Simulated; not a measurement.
# Single-point calculation of Sn$_{3}$O$_{4}$

System: Sn$_{3}$O$_{4}$ (Pmmm, 14 atoms in the cell).
Method: DFT, PBE, plane waves, PAW, no spin polarisation.

The structure derives from a Materials Project entry. Figures and captions count atoms from 1; the log counts them from 0 in places.

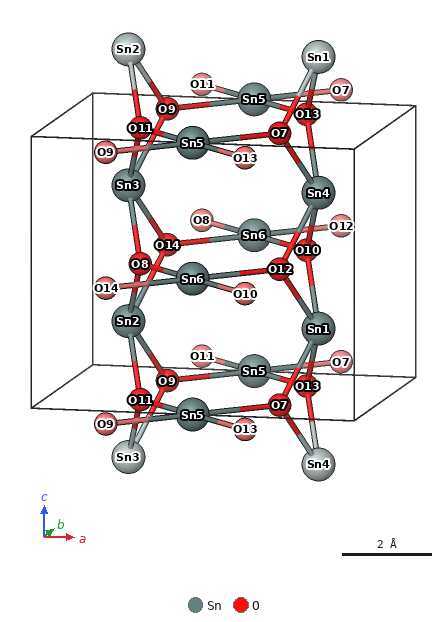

*The structure as given in the input (ball-and-stick view of the cell of the calculation, seen slightly off an axis; neighbours outside the cell are drawn fainter; atoms are numbered from 1 in the order of the input). An atom can appear more than once, as a periodic image.*

**Summary**

- outcome: converged
- space group (tolerance 0.01 Å): Pmmm (47)
- electrons treated: 132
- free energy: −40680.7640 eV
- Fermi energy: 5.565 eV
- gap on the k-point mesh: none (metallic)
- pressure: −5.82 GPa
- largest force (length of the vector): 0.008 eV/Å
- hardware: 4 threads of Intel Xeon @ 2.50GHz (Skylake/Cascade Lake), 189 GiB of memory available, shared host
- wall time: 2.6 min (CPU time 10 min)
- peak memory: 2.3 GiB

Settings noted for this run: scf.eigensolver.kind set to davidson; basis.precision set to f64; basis.ecutwfc set to 700 eV (from 420). Warnings of the run: the structure was made exactly symmetric. The cell is under a tension of 5.8 GPa at this level, so it is not at its volume of zero pressure.

**The input**
```yaml
crystal:
  lattice:
    - [7.4896884044, 0.0, 0.0076901133]
    - [0.0, 6.0547718214, 0.0]
    - [-0.0063894842, 0.0, 6.2229571814]
  atoms:
    - { symbol: Sn, position: [0.7943914402, 0.5, 0.25] }
    - { symbol: Sn, position: [0.2056085598, 0.5, 0.25] }
    - { symbol: Sn, position: [0.2056085598, 0.5, 0.75] }
    - { symbol: Sn, position: [0.7943914402, 0.5, 0.75] }
    - { symbol: Sn, position: [0.5, 0.0, 0.0] }
    - { symbol: Sn, position: [0.5, 0.0, 0.5] }
    - { symbol: O, position: [0.7156995467, 0.2804961233, 1.0] }
    - { symbol: O, position: [0.2843004533, 0.2804961233, 0.5] }
    - { symbol: O, position: [0.2843004533, 0.7195038767, 0.0] }
    - { symbol: O, position: [0.7156995467, 0.7195038767, 0.5] }
    - { symbol: O, position: [0.2842889572, 0.2804886879, 0.0] }
    - { symbol: O, position: [0.7157110428, 0.2804886879, 0.5] }
    - { symbol: O, position: [0.7157110428, 0.7195113121, 1.0] }
    - { symbol: O, position: [0.2842889572, 0.7195113121, 0.5] }
basis:
  ecutwfc: "700 eV"
  precision: f64
kpoints:
  mp_grid: { grid: [6, 6, 6] }
hamiltonian:
  xc: pbe
scf:
  occupations: { method: gaussian, width: 0.1 }
  eigensolver: { kind: davidson }
output:
  forces: true
  eigenvalues: true
  stress: true
```

Launch command:
```bash
dft run input.yaml --threads 4 --pin off --max-ram 10240MiB --backend cpu --events-out ev --progress --plain --runs-dir out
```

**What the program printed**
```
Warning: the atoms were moved onto the symmetric positions of the space group found under crystal.symmetry.tolerance 1.0e-5 (fractional; no operation is sought that the atoms, as they stand in a round, miss by more than twice it, and no atom is moved by as much as it), and the run uses the moved positions. Before a round's move an operation carried an atom to 9.72e-5 Å from where it should land, the largest such distance. Atom 6 (counting from 0) moved farthest, by 4.86e-5 Å; the longest move in fractions of the cell, of whichever atom, is 0.68 of the tolerance, in 1 round. To run the atoms as typed, lower crystal.symmetry.tolerance until the operations that they miss are no longer found, or set crystal.symmetry.detect: false (a key that needs symmetry detection or time reversal refuses this as the deck is read). The positions used, in the order of the run's atom list: position: [0.7943914402, 0.5, 0.25]; position: [0.2056085598, 0.5, 0.25]; position: [0.2056085598, 0.5, 0.75]; position: [0.7943914402, 0.5, 0.75]; position: [0.5, 0.0, 0.0]; position: [0.5, 0.0, 0.5]; position: [0.71570529475, 0.2804924056, 1.0]; position: [0.28429470525, 0.2804924056, 0.5]; position: [0.28429470525, 0.7195075944, 0.0]; position: [0.71570529475, 0.7195075944, 0.5]; position: [0.28429470525, 0.2804924056, 0.0]; position: [0.71570529475, 0.2804924056, 0.5]; position: [0.71570529475, 0.7195075944, 1.0]; position: [0.28429470525, 0.7195075944, 0.5]; The lattice was moved too: crystal.lattice keeps the space group found at crystal.symmetry.tolerance 1.0e-5 only nearly: the operation that it misses by the most changes a squared length by the fraction 2.71e-12. The run uses the lattice that is a stretch of the typed one, with no rotation, onto the one that keeps every operation to a double's rounding (on a very oblique basis the stretch itself rounds by more); the deck's lattice vector that moved farthest moved by 5.08e-12 Å. To run the lattice as typed, set crystal.symmetry.detect: false, as for the atoms. crystal.lattice made exact, in Å and degrees: [[7.489688404400005, 1.1271361614156757e-27, 0.0076901132949238294], [9.111911619240015e-28, 6.0547718214, 1.8711514482115643e-30], [-0.0063894842042176376, 9.615645282065058e-31, 6.2229571813999955]]. Pasted over the deck's crystal.lattice, beside positions in fractional coordinates, it runs the same cell (given as lengths and angles, that cell in the form's own orientation, a rigid turn of the misfit's size from the one run here, for which a checkpoint.post_process_only pass over this run's state can be refused: where this run relaxes nothing, give such a pass this deck's own crystal.lattice, as typed; behind a relaxation, as crystal.lattice, the state's own cell, identity.cell in its checkpoint.json), and a matrix so pasted ends this notice, except on a very skew basis of the lattice, where the rounding of the pasted numbers themselves can read as a misfit: the cell is then moved again, and that move is told again. The lattice as run is in this notice's lattice.as_run_ang field (Run.prep()["deck_notices"] in Python, the deck_notice line of an events file, deck_notices of dft run --dry-run=json, or deck_notices in record.json in the deck's checkpoint.write directory).
Engine: dft, x86_64-unknown-linux-gnu
Pseudopotentials: kind: paw
Pseudopotential: Sn, paw, valence charge 14, recommended cutoff 420 eV (normal), Sn.paw
Pseudopotential: O, paw, valence charge 6, recommended cutoff 420 eV (normal), O.paw
Functional definition: PBE
  parameter kappa = 0.804
  parameter beta = 0.06672455060314922
  exchange = pbe_x(kappa = kappa, mu = beta*pi^2/3)
  correlation = pbe_c(beta = beta)
Crystal: 14 atoms, lattice volume = 282.201 Å³
Basis set: ecut = 700 eV, 11853 PW (Γ), exchange–correlation on 144×108×108 points (8 copies of the dense FFT grid, shifted against one another)
Bands: 80, of which v1, the nominal top of the filled ones, is band 66 counted from 1 (65 counted from 0)
Symmetry: 16 space group operations
Space group: Pmmm (ITA 47), of the structure as read, at distance tolerance 6.6e-5 Å
k-points: 64 of 216
Non-local potential: Sn, projectors of the file, l = 0: 2, l = 1: 2, l = 2: 2, l = 3: 2
Non-local potential: O, projectors of the file, l = 0: 2, l = 1: 2, l = 2: 1
PAW form: soft (Blöchl's): semilocal exchange-correlation on the pseudo side does not see the compensation charge
PAW one-centre angular grid: Sn, 590 points (default); XC on 64 Gauss nodes
PAW one-centre angular grid: O, 110 points (default); XC on 64 Gauss nodes
Initial density: superposition of atomic densities (neutral atoms: chi_scale 0, normalization atom), corrected by the library's trained network
Initial wavefunctions: pseudopotential atomic-orbital guess
Functional: x = pbe(κ = 0.804, μ = 0.2195149727645171), c = pbe(β = 0.06672455060314922)
SCF iter   1: F=—  HF=-40680.761819 eV  |F-HF|=—  |Δ(HF+E_count)|=         —  Δρ=3.76e-3  dr2=2.99e-2  ethr=1.77e-3  ⟨swp⟩=9.0  Hψ=22936  notcnv=2
preconditioner: auto → none  [metal: Δε(μ)=0.052 eV  Ē_g=17.448 eV  σ=0.100 eV  W_gap=0.29  n_scr=64 (ndim 8)  ℏωp=25.4 eV  f_vac=0.191  D(μ)=0.94/eV (n_scr^D=0)  sad-step TF]
SCF iter   2: F=—  HF=-40680.765182 eV  |F-HF|=—  |Δ(HF+E_count)|=   3.36e-3  Δρ=2.24e-3  dr2=1.30e-2  ethr=2.27e-5  ⟨swp⟩=6.3  Hψ=14413  notcnv=0  defer=25
SCF iter   3: F=—  HF=-40680.764407 eV  |F-HF|=—  |Δ(HF+E_count)|=   7.76e-4  Δρ=9.48e-4  dr2=3.21e-3  ethr=9.82e-6  ⟨swp⟩=3.8  Hψ=11515  notcnv=0  defer=16
SCF iter   4: F=—  HF=-40680.763790 eV  |F-HF|=—  |Δ(HF+E_count)|=   6.16e-4  Δρ=5.21e-4  dr2=6.41e-4  ethr=2.43e-6  ⟨swp⟩=4.5  Hψ=12376  notcnv=0  defer=9
iter 5 solved again at ethr=2.88e-8 eV; its pass at ethr=4.86e-7 eV (dr2=3.81e-5 eV) is discarded
SCF iter   5: F=—  HF=-40680.763688 eV  |F-HF|=—  |Δ(HF+E_count)|=   1.02e-4  Δρ=9.78e-5  dr2=5.20e-5  ethr=2.88e-8  ⟨swp⟩=4.1  Hψ=24872  notcnv=0  defer=1
eigensolver tolerance schedule calibrated: the retry pair's looser diagonalisation under-reported the residual by θ = 0.27 (0.22/decade); ethr = c·dr2/N_el runs at the constant in force after the calibration composes with the one it found (an armed cap, an earlier calibration), c = 2.1e-2
SCF iter   6: F=—  HF=-40680.763962 eV  |F-HF|=—  |Δ(HF+E_count)|=   2.74e-4  Δρ=3.68e-5  dr2=6.44e-6  ethr=8.24e-9  ⟨swp⟩=4.4  Hψ=14687  notcnv=0  defer=1
SCF iter   7: F=—  HF=-40680.763963 eV  |F-HF|=—  |Δ(HF+E_count)|=   7.96e-7  Δρ=1.48e-5  dr2=7.09e-7  ethr=1.02e-9  ⟨swp⟩=4.9  Hψ=14481  notcnv=0  defer=3
SCF iter   8: F=-40680.763964 eV  HF=-40680.763964 eV  |F-HF|=9.92e-8  |Δ(HF+E_count)|=   3.75e-7  Δρ=6.33e-6  dr2=7.40e-8  ethr=1.12e-10  ⟨swp⟩=4.1  Hψ=14750  notcnv=0  defer=2
the search or the solves at the SCF's close seem to have found levels that the self-consistency loop had missed (the run counts 2). By its estimate they hold under 1e-12 electrons; where the run keeps them, the occupations were computed again with them
SCF 1 converged in 8 iterations: F = -40680.763964 eV  dr2 = 7.40e-8
  Residual-converged pass: ⟨swp⟩=3.7  Hψ=10843  notcnv=0  max |occ|·‖R‖ = 6.7e-6 eV (tolerance 6.7e-6 eV)  dr2=7.29e-8  dr2_onsite=1.08e-8  max |Δocc| = 7.8e-9
  greatest PAW one-centre occupation: 0.995 electrons in one spin orbital (limit 2), on the Sn atom at site 3 (counted from 0), in its partial waves of l = 2
SCF converged after 8 iterations
Free energy (F): -40680.763964 eV
Harris-Foulkes:  -40680.763964 eV  (|F-HF|=9.92e-8)
Internal energy: -40680.759132 eV  (E = F + TS)
E sigma→0 (E₀):  -40680.761548 eV
Entropy (-TS):   -0.004831 eV (-0.345 meV/atom)
Fermi energy:    5.564729 eV
--- Per-component energies (eV) ---
  E_band       = -985.064130
  E_kinetic    = 2499.884674
  E_local      = -11591.658220  (includes V_loc(G=0)·N_el)
  E_nonlocal   = 198.174814
  E_hartree    = 5837.826126
  E_xc         = -2868.721605
  E_vxc        = -1309.202965  (∫ρ·V_xc dr)
  E_paw        = -26108.084044  (= ΣΔE_a)
  E_vpaw       = -2457.907103  (= ΣTr[D̂ρ^β])
  E_aug_tail   = 0.001864  (compensation charges beyond the density's cutoff)
  E_ewald      = -8648.182740
  E_smearing   = -0.004831  (= −TS)
  E_closure    = -0.000000  (closes the sum)
  Σ components = -40680.763964   (vs F -40680.763964, Δ=0.00e0)
--- Forces (eV/Å), atoms counted from 1 ---
  atom   1  Sn    -0.00750389    -0.00000000    -0.00000770
  atom   2  Sn     0.00750389     0.00000000     0.00000770
  atom   3  Sn     0.00750389     0.00000000     0.00000770
  atom   4  Sn    -0.00750389    -0.00000000    -0.00000770
  atom   5  Sn    -0.00000000    -0.00000000     0.00000000
  atom   6  Sn    -0.00000000     0.00000000    -0.00000000
  atom   7  O      0.00270345    -0.00147776     0.00000278
  atom   8  O     -0.00270345    -0.00147776    -0.00000278
  atom   9  O     -0.00270345     0.00147776    -0.00000278
  atom  10  O      0.00270345     0.00147776     0.00000278
  atom  11  O     -0.00270345    -0.00147776    -0.00000278
  atom  12  O      0.00270345    -0.00147776     0.00000278
  atom  13  O      0.00270345     0.00147776     0.00000278
  atom  14  O     -0.00270345     0.00147776    -0.00000278
  max |Σ_I F_I| component: 6.94e-18 eV/Å
--- Stress (GPa, compression-positive) ---
       -5.766375       0.000000       0.000081
        0.000000      -5.836123       0.000000
        0.000081       0.000000      -5.845617
  P = ⅓ Tr σ = -5.8160 GPa (-58.160 kbar)
--- Band table (eV; the first three rows and the last of 64) ---
  k-point 0: bands = ["-15.9139", "-15.8945", "-15.8102", "-15.7205", "-15.6058", "-15.5389", "-15.4924", "-15.4792", "-15.4783", "-15.4154", "-15.4119", "-15.3704", "-15.3613", "-15.3518", "-15.3502", "-15.3448", "-15.3263", "-15.3228", "-15.3173", "-15.2370", "-15.2129", "-15.2113", "-15.2055", "-15.1935", "-15.1906", "-15.1652", "-15.1545", "-15.1055", "-15.0963", "-15.0353", "-12.4203", "-12.2197", "-11.8578", "-11.7637", "-11.5939", "-11.3246", "-10.6317", "-10.3991", "-2.9087", "-1.9516", "-1.1730", "-0.8374", "-0.7777", "0.3624", "0.5309", "1.1387", "1.3757", "1.5279", "1.6510", "2.5388", "2.7357", "2.8864", "2.9582", "2.9593", "3.0667", "3.4802", "3.7359", "3.7784", "3.9081", "3.9575", "4.1620", "4.4178", "4.4754", "4.6519", "5.0033", "5.4613", "5.7599", "5.9111", "8.1715", "8.4871", "8.5581", "9.5807", "9.7423", "10.8722", "11.0151", "11.5603", "11.6389", "12.1374", "12.1455", "12.2798"]
  k-point 1: bands = ["-15.8866", "-15.8664", "-15.7856", "-15.6928", "-15.6016", "-15.5319", "-15.5045", "-15.5031", "-15.4826", "-15.4167", "-15.4052", "-15.3839", "-15.3752", "-15.3632", "-15.3589", "-15.3493", "-15.3318", "-15.3311", "-15.2976", "-15.2332", "-15.2317", "-15.2213", "-15.2135", "-15.1943", "-15.1872", "-15.1644", "-15.1552", "-15.1120", "-15.1030", "-15.0540", "-12.3871", "-12.1921", "-11.9011", "-11.7980", "-11.5266", "-11.2606", "-10.6950", "-10.4605", "-2.8329", "-1.8974", "-1.0809", "-0.9291", "-0.7634", "0.2979", "0.5625", "1.2693", "1.5072", "1.5775", "1.6485", "2.4824", "2.5451", "2.7301", "2.7940", "2.9545", "3.1118", "3.6639", "3.6982", "3.7271", "3.7737", "3.7978", "4.1787", "4.2299", "4.4001", "4.4883", "4.6398", "5.7081", "6.2276", "6.5050", "8.1497", "8.7099", "8.7376", "9.5906", "9.8911", "10.8427", "10.8676", "11.4407", "11.6680", "12.1385", "12.2965", "12.3777"]
  k-point 2: bands = ["-15.8099", "-15.7874", "-15.7220", "-15.6204", "-15.6049", "-15.5843", "-15.5642", "-15.5199", "-15.4827", "-15.4198", "-15.4186", "-15.4115", "-15.3825", "-15.3725", "-15.3680", "-15.3582", "-15.3482", "-15.3362", "-15.2866", "-15.2788", "-15.2458", "-15.2240", "-15.2153", "-15.1780", "-15.1696", "-15.1623", "-15.1572", "-15.1299", "-15.1211", "-15.1052", "-12.2937", "-12.1151", "-12.0144", "-11.8884", "-11.3459", "-11.0883", "-10.8678", "-10.6279", "-2.6132", "-1.9615", "-0.8842", "-0.8820", "-0.7370", "0.0194", "0.7264", "1.6077", "1.7079", "1.7562", "1.8391", "1.8734", "2.3675", "2.4839", "2.7805", "2.8261", "3.0952", "3.2355", "3.3737", "3.5263", "3.5902", "3.6020", "4.2244", "4.3522", "4.5207", "4.5455", "4.6073", "5.5239", "6.8800", "7.9026", "7.9765", "9.0438", "9.3538", "9.6354", "10.3293", "10.6716", "10.8260", "10.9231", "11.2629", "11.7477", "12.0440", "12.3429"]
  k-point 63: bands = ["-15.6807", "-15.6807", "-15.6727", "-15.6727", "-15.6585", "-15.6585", "-15.5454", "-15.5454", "-15.4575", "-15.4575", "-15.4199", "-15.4199", "-15.3725", "-15.3725", "-15.3725", "-15.3725", "-15.3431", "-15.3431", "-15.3195", "-15.3195", "-15.2486", "-15.2486", "-15.1678", "-15.1678", "-15.1570", "-15.1570", "-15.1540", "-15.1540", "-15.1461", "-15.1461", "-12.0598", "-12.0598", "-11.8769", "-11.8769", "-11.1761", "-11.1761", "-11.0745", "-11.0745", "-1.3853", "-1.3853", "-0.8649", "-0.8649", "-0.7518", "-0.7518", "1.0447", "1.0447", "1.4975", "1.4975", "1.9909", "1.9909", "2.0844", "2.0844", "2.6015", "2.6015", "2.8005", "2.8005", "2.8118", "2.8118", "3.9093", "3.9093", "4.0587", "4.0587", "5.0102", "5.0102", "5.4181", "5.4181", "7.4913", "7.4913", "9.6201", "9.6201", "10.0204", "10.0204", "10.3759", "10.3759", "10.4558", "10.4558", "11.3130", "11.3130", "11.3219", "11.3219"]
```

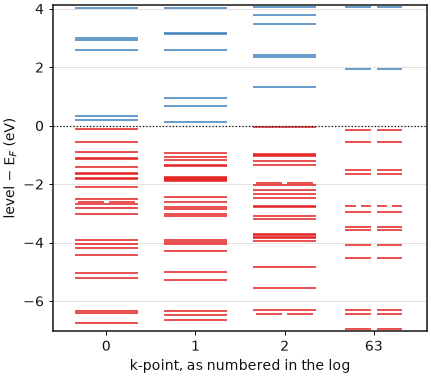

*Kohn–Sham levels near the Fermi level (dotted) at the few k-points that the log prints; levels within 0.02 eV of each other stand side by side.*

The system is metallic on the full mesh.
